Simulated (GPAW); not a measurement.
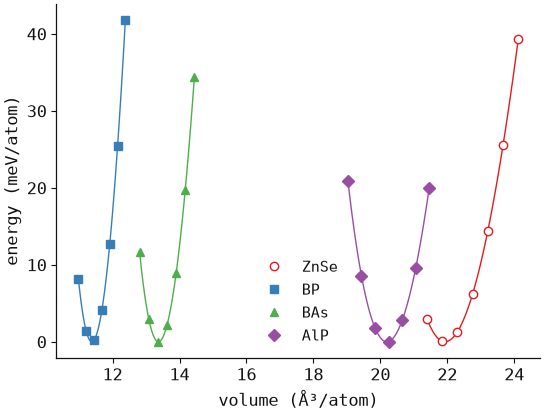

The figure shows the energy against volume, with one curve for each compound, for AlP, BAs, BP and ZnSe (all in space group F-43m (No. 216)).

Method: PAW DFT in plane waves, on a grid or in atomic orbitals, no spin polarisation; energies at scaled volumes of the given cell, shape and fractions fixed, counted from the fit's minimum, third-order Birch-Murnaghan fit (GPAW 26.7.0). Level: PBEsol with D4.

occupations Fermi–Dirac; smearing width 0.05 eV; potentials PAW data sets made by gpaw setup for the functional.

Settings that differ: ZnSe: wave cutoff 600 eV, k mesh 7×7×7; BP: wave cutoff 800 eV, k mesh 10×10×10; BAs: wave cutoff 800 eV, k mesh 8×8×8; AlP: wave cutoff 600 eV, k mesh 8×8×8.

The numbers behind the figure:

ZnSe:
```json
{"volume (Å³/atom)": "21.39", "energy (meV/atom)": "3.00"}
{"volume (Å³/atom)": "21.85", "energy (meV/atom)": "0.08"}
{"volume (Å³/atom)": "22.30", "energy (meV/atom)": "1.29"}
{"volume (Å³/atom)": "22.76", "energy (meV/atom)": "6.22"}
{"volume (Å³/atom)": "23.21", "energy (meV/atom)": "14.44"}
{"volume (Å³/atom)": "23.67", "energy (meV/atom)": "25.60"}
{"volume (Å³/atom)": "24.12", "energy (meV/atom)": "39.39"}
```

BP:
```json
{"volume (Å³/atom)": "10.98", "energy (meV/atom)": "8.11"}
{"volume (Å³/atom)": "11.21", "energy (meV/atom)": "1.36"}
{"volume (Å³/atom)": "11.45", "energy (meV/atom)": "0.21"}
{"volume (Å³/atom)": "11.68", "energy (meV/atom)": "4.15"}
{"volume (Å³/atom)": "11.92", "energy (meV/atom)": "12.68"}
{"volume (Å³/atom)": "12.15", "energy (meV/atom)": "25.38"}
{"volume (Å³/atom)": "12.38", "energy (meV/atom)": "41.84"}
```

BAs:
```json
{"volume (Å³/atom)": "12.81", "energy (meV/atom)": "11.62"}
{"volume (Å³/atom)": "13.08", "energy (meV/atom)": "2.98"}
{"volume (Å³/atom)": "13.35", "energy (meV/atom)": "0.01"}
{"volume (Å³/atom)": "13.63", "energy (meV/atom)": "2.15"}
{"volume (Å³/atom)": "13.90", "energy (meV/atom)": "8.89"}
{"volume (Å³/atom)": "14.17", "energy (meV/atom)": "19.77"}
{"volume (Å³/atom)": "14.44", "energy (meV/atom)": "34.36"}
```

AlP:
```json
{"volume (Å³/atom)": "19.03", "energy (meV/atom)": "20.88"}
{"volume (Å³/atom)": "19.44", "energy (meV/atom)": "8.57"}
{"volume (Å³/atom)": "19.84", "energy (meV/atom)": "1.81"}
{"volume (Å³/atom)": "20.25", "energy (meV/atom)": "0.03"}
{"volume (Å³/atom)": "20.65", "energy (meV/atom)": "2.77"}
{"volume (Å³/atom)": "21.06", "energy (meV/atom)": "9.57"}
{"volume (Å³/atom)": "21.46", "energy (meV/atom)": "20.04"}
```

Timing: 4 timed runs behind this (PBEsol+D4 equation of state; inputs of 2 atoms) took 48 s to 1.8 min of wall time each, on one thread of Arm Neoverse V1 or Intel Xeon Platinum 8488C (Sapphire Rapids). The hosts were shared with other jobs.
